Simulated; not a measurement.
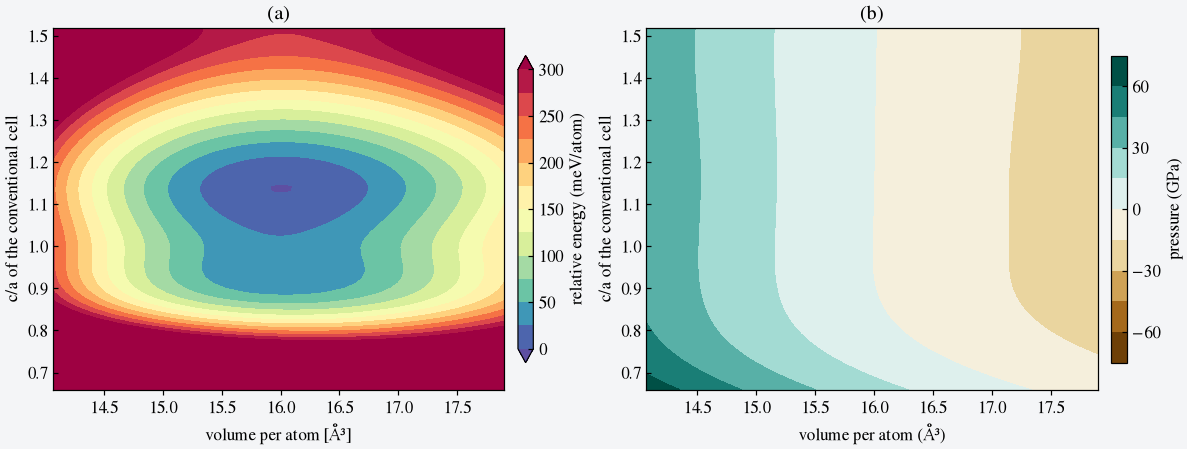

TaRu (Pm-3m, No. 221; 2 atoms in the cell). The energy is mapped over volume and the cell's shape. First axis: volume per atom. Second axis: c/a of the conventional cell. Nothing is relaxed (symmetry fixes all fractional coordinates). The scan uses a 5 × 7 grid. Points are written as (first, second). All energies are given in meV/atom relative to the lowest grid point. Level of theory: DFT PBE, scalar-relativistic, plane waves, PAW. Settings: cutoff 420 eV, k-mesh 16×16×16, gaussian smearing 0.15 eV, no spin polarisation.

Panel (a) is the energy; panel (b) is the computed pressure, in GPa.

In the figure: filled contours, one colour for all values above the top of the scale. Between grid points the surface is interpolated.

How does the pressure vary over the map, and what is it at the lowest grid point?

It runs from −22 GPa at (17.90 Å³, 1.149) to 69 GPa at (14.06 Å³, 0.659). At the lowest grid point, (15.98 Å³, 1.149), it is 0 GPa. The pressure is minus the slope of the energy with volume, so it vanishes at the true minimum, which need not be a grid point.

Cost: the run behind this (2 atoms in its input) needed 5.1 min of wall time on one thread of Arm Neoverse V2. Command: `dft run input.yaml --threads 1 --pin off --max-ram 2048MiB --backend cpu --events-out ev --progress --plain --runs-dir out`. The host was shared with other jobs. The program was a development build.
